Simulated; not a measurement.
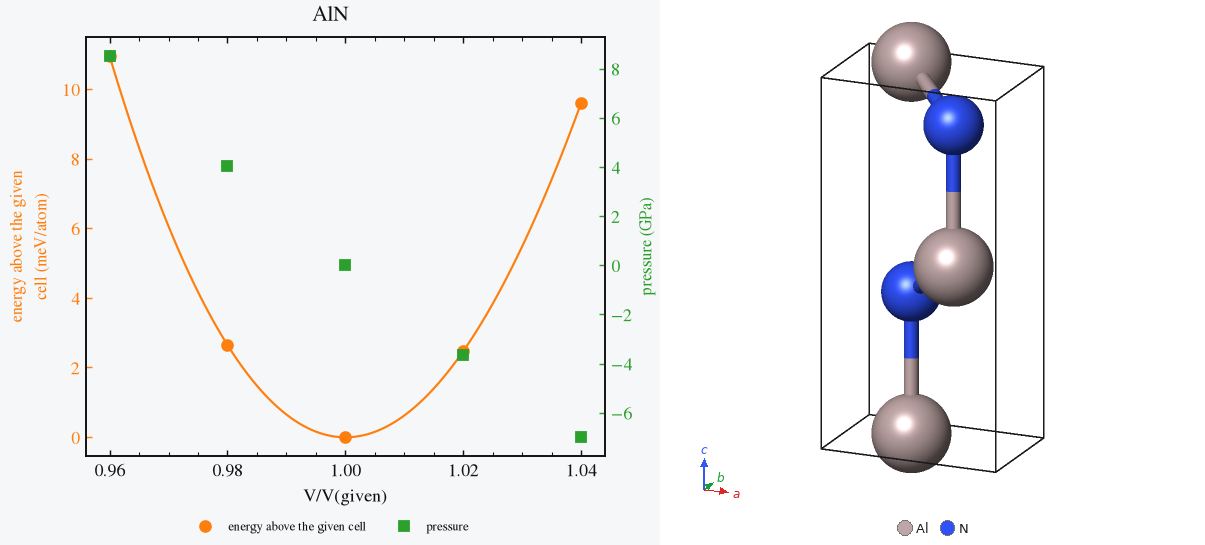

The plot gives the computed energy above the given cell and pressure against V/V(given) for AlN, space group P6_3mc (No. 186). The conventional cell is drawn beside the plot.

Cell as given: a = 3.130 Å, b = 3.130 Å, c = 5.018 Å, α = 90.00°, β = 90.00°, γ = 120.00°; 4 atoms.

Calculation: plane-wave density functional theory, PAW datasets, Gaussian smearing 0.05 eV: equation of state, the given cell scaled in volume with shape and atoms relaxed at each volume (as far as symmetry leaves them free); third-order Birch-Murnaghan fit. Level: PBE, no spin polarisation.

PAW set soft_2; wave cutoff 420 eV; k mesh 12×12×8.

V(given) is 10.65 Å³/atom.

**What equilibrium volume and bulk modulus follow from the curve?**

A third-order Birch–Murnaghan fit gives V0 = 10.65 Å³/atom, B0 = 193 GPa and B′ = 3.8.

**How does the pressure vary with V/V(given)?**

It falls from 8.5 GPa at V/V(given) 0.96 to −7.0 GPa at 1.04, and changes sign near 1.00.

Wall times with 4 atoms in the input, where recorded: PBE fixed-volume relaxation (4 runs), 4.5 to 6 s each; PBE single point, 17 s. They ran on 4 threads of Arm Neoverse V2. This isn't a like-for-like benchmark. The hosts were shared with other jobs. The program was a development build.
